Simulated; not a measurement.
B2W: several calculations on one system

Part 1: Vibrations

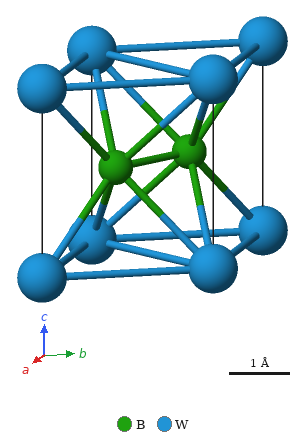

Lattice vibrations of solid B2W at 0.98 times its rest volume, space group P6/mmm (No. 191), at the zone centre. The picture is a ball-and-stick view of the cell of the calculation, seen slightly off an axis.

These are results of DFT LDA, scalar-relativistic, plane waves, PAW, not measurements.

Input
```yaml
crystal:
  lattice:
    - [2.9703435869, 0.0, 0.0]
    - [-1.4851717934, 2.5723930042, 0.0]
    - [0.0, 0.0, 3.2802750171]
  atoms:
    - { symbol: B, position: [0.3333333333, 0.6666666667, 0.5] }
    - { symbol: B, position: [0.6666666667, 0.3333333333, 0.5] }
    - { symbol: W, position: [0.0, 0.0, 0.0] }
basis:
  ecutwfc: 420
kpoints:
  mp_grid: { grid: [18, 18, 12] }
hamiltonian:
  xc: lda
scf:
  occupations: { method: fermi_dirac, width: 0.15 }
output:
  eigenvalues: true
phonons:
  method: dfpt
  eigenvectors: true
```

Command:
```bash
dft run input.yaml --threads 1 --pin off --max-ram 3072MiB --backend cpu --events-out ev --progress --plain --runs-dir out
```

The frequencies depend somewhat on the k-mesh and the smearing.

> Give the spectrum at this point.

The calculation's cell holds 3 atoms, so there are 6 optical modes, in 4 levels. The optical modes span E₁u + A₂u + B₁g + E₂g. No level is unstable.

```tsv
level	symmetry	frequency (cm⁻¹)	activity
1	E₁u	254	infrared-active
2	A₂u	465	infrared-active
3	B₁g	539	silent
4	E₂g	898	Raman-active
```

In this calculation the crystal has no gap, so free carriers would screen its infrared response.

The displacement patterns (one member of each degenerate set):

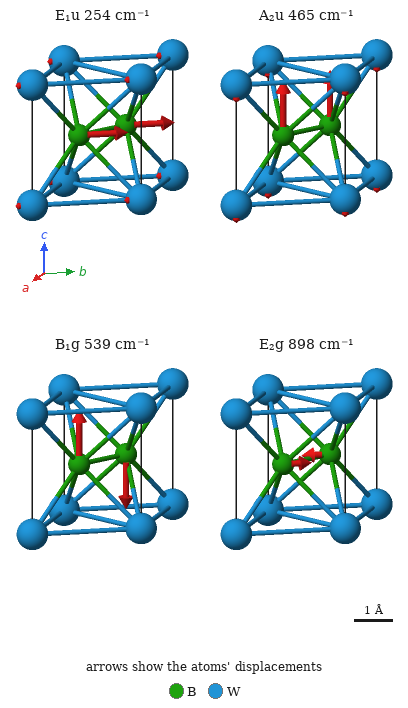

Part 2: One mode

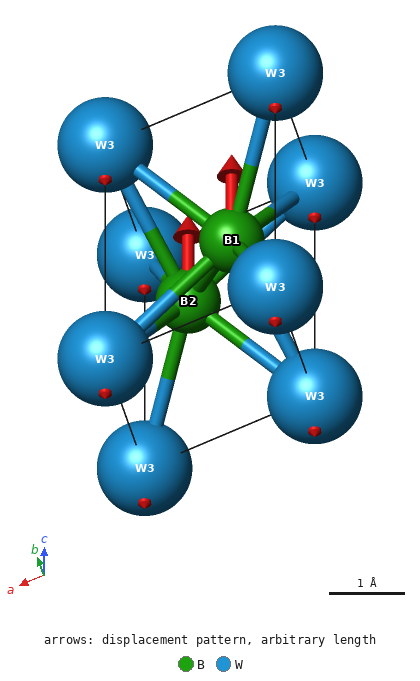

One vibrational mode of solid B2W at the zone centre. Displacements are drawn as red arrows; their common scale and sign are arbitrary. The picture is a ball-and-stick view of the cell of the calculation, seen from a free direction.

Computed with DFT LDA, scalar-relativistic, plane waves, PAW. Set-up: plane-wave cutoff 420 eV; k-point mesh 18 × 18 × 12; occupations fermi dirac; smearing width 0.15 eV; no spin polarisation.

The frequencies depend somewhat on the k-mesh and the smearing.

> What mode is this, and where does it lie in the spectrum?

This is the A₂u mode at 441 cm⁻¹, optical level 2 of 4, counted from below, infrared-active by symmetry. The B sublattice moves against the W sublattice, along c; the kinetic energy is shared as B 89 %, W 11 %. In this calculation the crystal has no gap, so free carriers would screen its infrared response.

Part 3: Softest mode

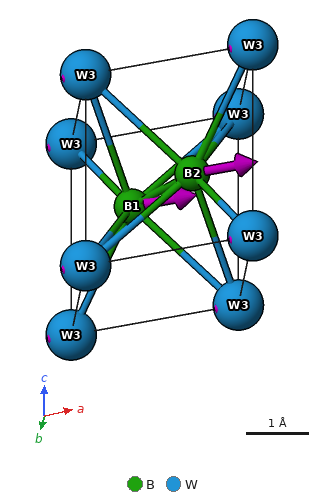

The lowest optical mode of solid B₂W at 1.02 times its rest volume, space group P6/mmm (No. 191), at the zone centre. The purple arrows are the displacements of the atoms (eigenvector over the root of the mass), of arbitrary overall length and sign. Style: ball-and-stick. Shown: the cell of the calculation, from a free direction.

All numbers below come from DFT LDA, scalar-relativistic, plane waves, PAW. Settings: plane-wave cutoff 420 eV; k-point mesh 18 × 18 × 12; occupations fermi dirac; smearing width 0.15 eV; no spin polarisation.

The frequencies depend somewhat on the k-mesh and the smearing.

Is this crystal at a minimum with respect to the drawn distortion?

Answer. Yes: this softest mode has a real frequency, and so have all others here. That speaks for this wave vector alone: the rest of the zone isn't judged here. This is the E₁u mode (doubly degenerate; one member of the set is drawn) at 215 cm⁻¹, the lowest optical level, infrared-active by symmetry. The B sublattice moves against the W sublattice, along a; the kinetic energy is shared as B 89 %, W 11 %. In this calculation the crystal has no gap, so free carriers would screen its infrared response.

Cost: 3 timed runs behind this (LDA phonon) needed 43 to 90 s of wall time each, on one thread of Arm Neoverse V1 or Intel Xeon 6975P-C (Granite Rapids). The hosts were shared with other jobs. The program was a development build.
